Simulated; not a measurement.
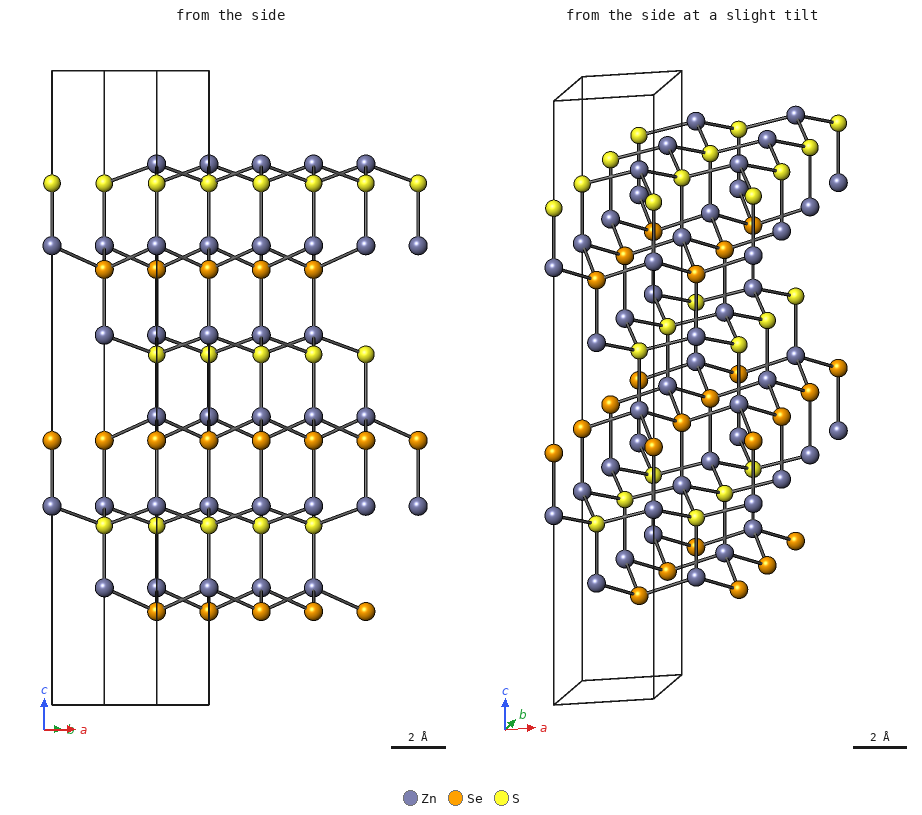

A ball-and-stick picture of a periodic slab, seen from the side and from the side at a slight tilt. The surface normal points up in side views; the box is the simulation cell. 2×3 cells are drawn in the plane, with atoms at the edges repeated.

The cell holds 6 Zn, 3 Se, 3 S.

Question: Are the two faces alike, and what ends them?

Answer: The top face ends in Zn, the bottom face in Se. The faces differ, so the slab can carry a dipole.

Question: What is its extent along the surface normal?

Answer: About 17 Å from the lowest to the highest atom, with about 7 Å of vacuum to the next image.

Question: Count the planes and say what each contains, starting at the top.

Answer: Twelve planes: Zn / S / Zn / Se / Zn / S / Zn / Se / Zn / S / Zn / Se.

It goes back to a structure listed in the Materials Project. The crystal was then opened or pressed together across a cut. A calculation with the program used it as input.

At this level of theory the run's own cell isn't at rest (forces up to 0.9 eV/Å), so its distances can differ from those at equilibrium, the more so the softer the solid.

The PBEsol single point behind this (12 atoms in its input) took 43 s (wall time) on 2 threads of AMD EPYC 7B13 (Zen 3), with a peak memory of 0.86 GiB. Command: `dft run input.yaml --threads 2 --pin off --max-ram 5120MiB --backend cpu --events-out ev --progress --plain --runs-dir out`. The host was shared with other jobs. The program was a development build.
